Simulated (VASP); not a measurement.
## Electronic structure of Mg (slab) in real space

```yaml
crystal:
  lattice:
    - [3.14661, 0.00000, 0.00000]
    - [-1.57331, 2.72505, 0.00000]
    - [0.00000, 0.00000, 25.07778]
  atoms:
    - { symbol: Mg, position: [0.33333, 0.66667, 0.29907] }
    - { symbol: Mg, position: [0.66667, 0.33333, 0.39953] }
    - { symbol: Mg, position: [0.33333, 0.66667, 0.50000] }
    - { symbol: Mg, position: [0.66667, 0.33333, 0.60047] }
    - { symbol: Mg, position: [0.33333, 0.66667, 0.70093] }
```

All numbers below come from VASP 6.6.1, Kohn-Sham DFT of a periodic cell, LDA, VASP PAW LDA potentials, recommended.

Core electrons are frozen (PAW), and the valence fields are smoothed inside the atomic spheres.

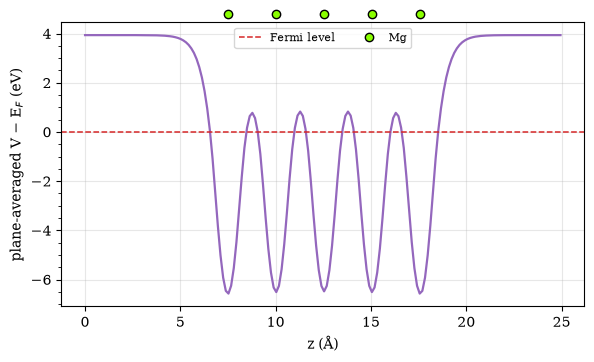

Figure 1. Plane average of the electrostatic potential energy of an electron across the slab. Circles mark the heights of the atoms.

How far above the Fermi level of the calculation is the vacuum level?

Answer. 3.9 eV.

What are the slab's thickness and the vacuum gap?

Answer. The outermost nuclei are 10.1 Å apart, in 5 atomic planes; the rest of the cell's height, 15.0 Å, is vacuum.

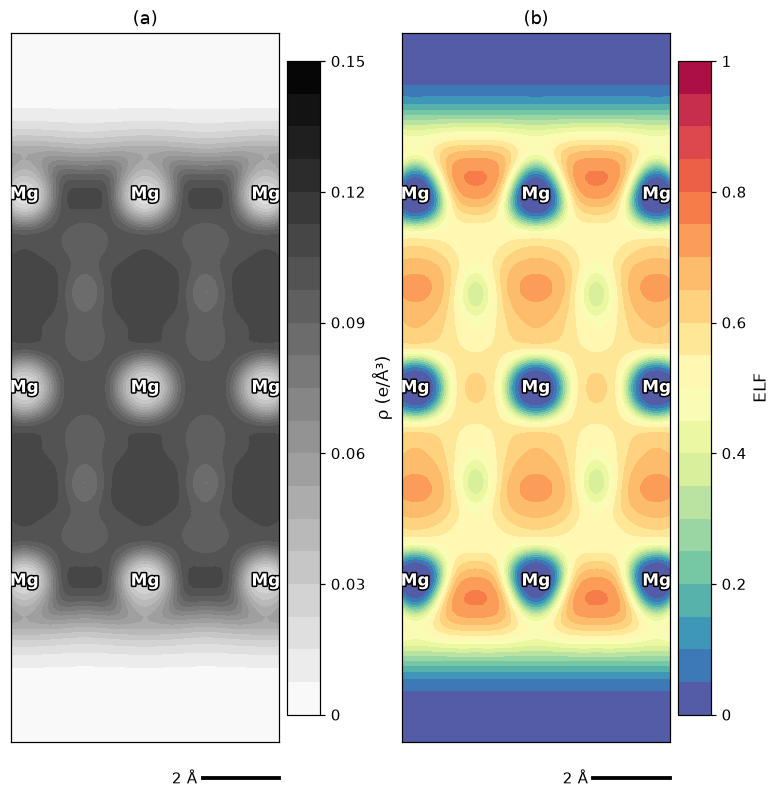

Figure 2. (a) valence electron density; (b) ELF on the (11̄0) plane of the calculation cell, a cut from vacuum to vacuum.

Interpret the plot.

Answer. The plane passes through Mg nuclei. Atoms just off the plane (Mg, 0.9 Å away) can leave unmarked features too. Mg–Mg (3.15 Å): the density is about 0.11 e/Å³ at the midpoint; the ELF peaks at about 0.70 between the atoms. The density dies away to nearly zero in the vacuum.

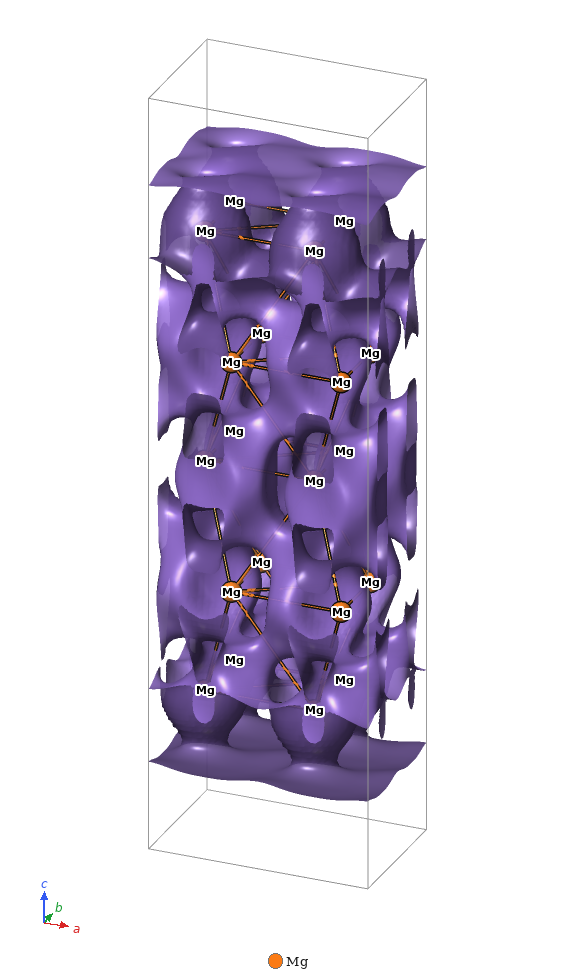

Figure 3. Isosurface of the electron localisation function at 0.55 (purple), seen slightly off an axis. Only the valence region is drawn (cores and ρ < 0.01 e/Å³ removed). Sticks mark near contacts.

Identify the bonds, lone pairs and shells in this picture.

Answer. The ELF exceeds this value in sheets that run through the cell in two directions, counted in one cell of 5 atoms. Counts are for one cell; the picture repeats the cell along the surface. There are no localised bonds or lone pairs at this value. Profiles from the grid: Mg–Mg (3.11 Å): the ELF is about 0.60 at the midpoint.

Run time: the LDA single point behind this (5 atoms in its input) took 42 s of wall time on one MPI rank of AMD EPYC 9R45 (Zen 5). Command: `mpirun -np 1 vasp_std > vasp.out`. The host was shared with other jobs, which can slow a run.
